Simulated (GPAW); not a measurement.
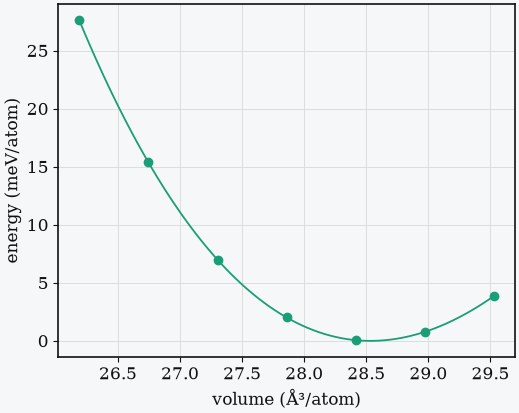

Plotted: energy against volume for CuI, space group F-43m (No. 216).

Structure:
```yaml
crystal:
  lattice:
    - [0.00000, 3.03150, 3.03150]
    - [3.03150, 0.00000, 3.03150]
    - [3.03150, 3.03150, 0.00000]
  atoms:
    - { symbol: I, position: [0.00000, 0.00000, 0.00000] }
    - { symbol: Cu, position: [0.75000, 0.75000, 0.75000] }
```

How it was computed, with GPAW 26.7.0: PAW DFT in plane waves, on a grid or in atomic orbitals, no spin polarisation; energies at scaled volumes of the given cell, shape and fractions fixed, counted from the fit's minimum, third-order Birch-Murnaghan fit. Level: PBE.

k mesh 6×6×6; occupations Fermi–Dirac; smearing width 0.05 eV; potentials PAW data sets made by gpaw setup for the functional; wave cutoff 600 eV; program settings basis pw.

This calculation gives: equilibrium volume 28.53 Å³/atom and bulk modulus 38.4 GPa.

Now the level changes from PBE to PBEsol. How do these quantities change?

The equilibrium volume falls from 28.53 to 26.69 Å³/atom (−6.4 %) and the bulk modulus rises from 38.4 to 48.1 GPa (+25 %).

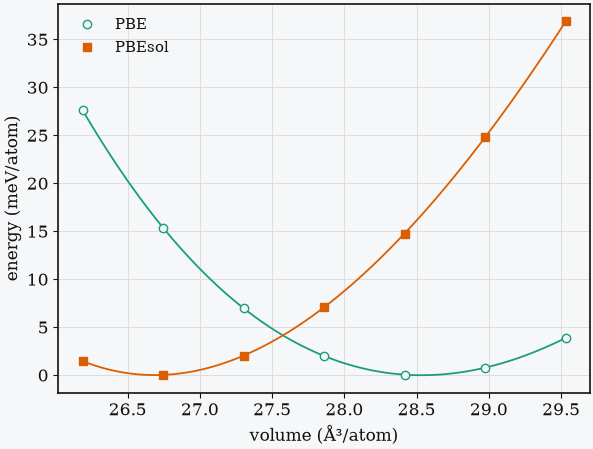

The two results together.

V0 and the bulk modulus come from third-order Birch–Murnaghan fits.

Wall times with 2 atoms in the input: PBE equation of state, 61 s; PBEsol equation of state, 62 s. They ran on one thread of Arm Neoverse V2. Each time covers all that its run computed. The hosts were shared, so the times are rough.
